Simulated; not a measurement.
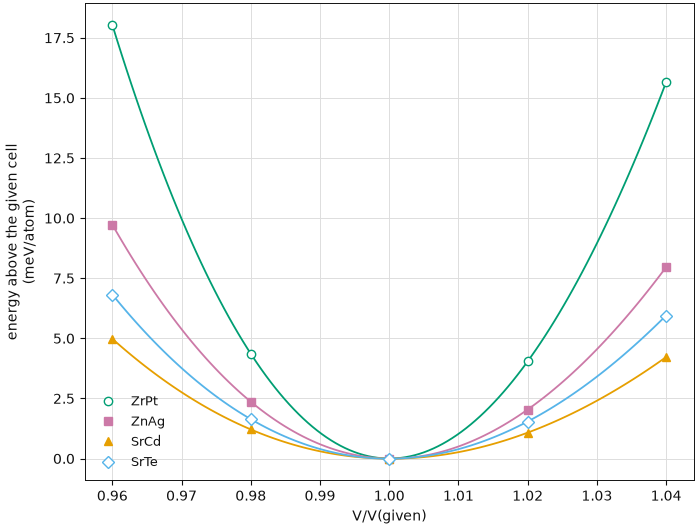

Plotted: energy above the given cell against V/V(given), with one curve for each compound, for SrCd, SrTe, ZnAg and ZrPt (all in space group Pm-3m (No. 221)).

How it was computed, with an electronic-structure code: plane-wave density functional theory, PAW datasets, Gaussian smearing 0.05 eV: equation of state, the given cell scaled in volume with shape and atoms relaxed at each volume; third-order Birch-Murnaghan fit. Level: PBEsol, no spin polarisation.

- PAW set: soft_2
- wave cutoff: 420 eV
- symmetry use: detected

Settings that differ: ZrPt: k mesh 10×10×10; ZnAg: k mesh 10×10×10; SrCd: k mesh 8×8×8; SrTe: k mesh 8×8×8; V(given) differs: ZrPt 18.20 Å³/atom, ZnAg 15.14 Å³/atom, SrCd 31.35 Å³/atom, SrTe 32.36 Å³/atom.

Order the curves by fitted bulk modulus, smallest first.

Answer. SrCd 29, SrTe 39, ZnAg 116, ZrPt 185 GPa.

Timing: 20 of the runs behind this (PBEsol single point; inputs of 2 atoms) took 1.2 to 4.9 s of wall time each (median 1.4 s), on 4 threads (processor not recorded). The program was a development build.
